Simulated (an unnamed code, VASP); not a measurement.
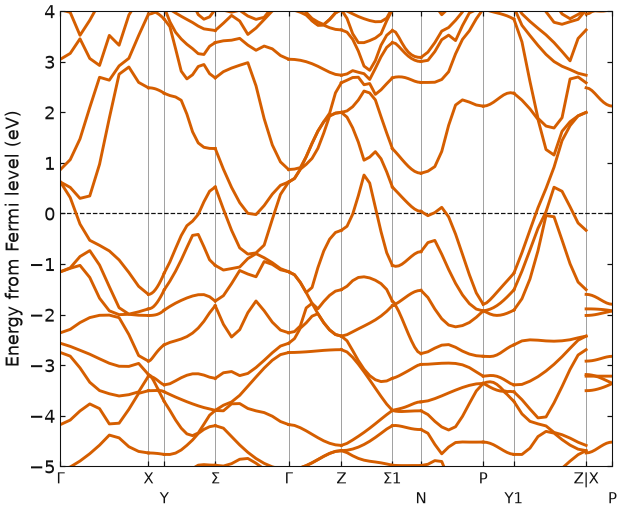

Band structure. Energies are counted from the Fermi level.

Which system does the plot belong to?
A. wurtzite SiC, space group P6_3mc (No. 186), 4 atoms in the cell (a = 3.076 Å, c = 5.048 Å (hexagonal axes)); PBEsol
B. CdI2-type SnSe2, space group P-3m1 (No. 164), 3 atoms in the cell (a = 3.811 Å, c = 6.136 Å (hexagonal axes)); PBEsol
C. CaIrSi3, space group I4mm, 5 atoms in the primitive cell (a = 4.189 Å, c = 9.887 Å (tetragonal axes)); PBEsol

C. A metal: bands cross the Fermi level along this path. At Σ1 the nearest levels lie 1.03 eV below and 0.52 eV above the Fermi level. A body-centred tetragonal lattice: the path Γ–X–Y–Σ–Γ–Z–Σ1–N–P–Y1–Z|X–P runs through the special points of its Brillouin zone.

Method: PBEsol, VASP PAW PBE potentials, release 64 (Ir, Ca_sv, Si), no spin polarisation, no spin-orbit coupling, 7×7×7 k mesh, 520 eV cutoff, Fermi-Dirac smearing of 0.05 eV (VASP 6.6.1).

The PAW data sets were made with another functional. Spin-orbit coupling is left out, which matters for Ir. The k mesh is thin for a metal, so its Fermi level is uncertain. The cell is a database's computed one. Bands are joined in order of energy, so crossings between the computed points show as kinks or gaps. In reduced coordinates of the cell that was run, X is (0, 0, 0.5), Y is (−0.09, 0.09, 0.5), Σ is (−0.295, 0.295, 0.295), Z is (0.5, 0.5, −0.5), Σ1 is (0.295, 0.705, −0.295), N is (0, 0.5, 0), P is (0.25, 0.25, 0.25) and Y1 is (0.5, 0.5, −0.09).

Wall times: PBEsol band structure in the unnamed code (2 runs, 3 to 4 atoms), 15 to 17 s each on 2 threads. They ran on various AMD EPYC, Arm Neoverse and Intel Xeon processors. Each time covers all that its run computed. The hosts were shared with other jobs. One program was a development build of the unnamed code.
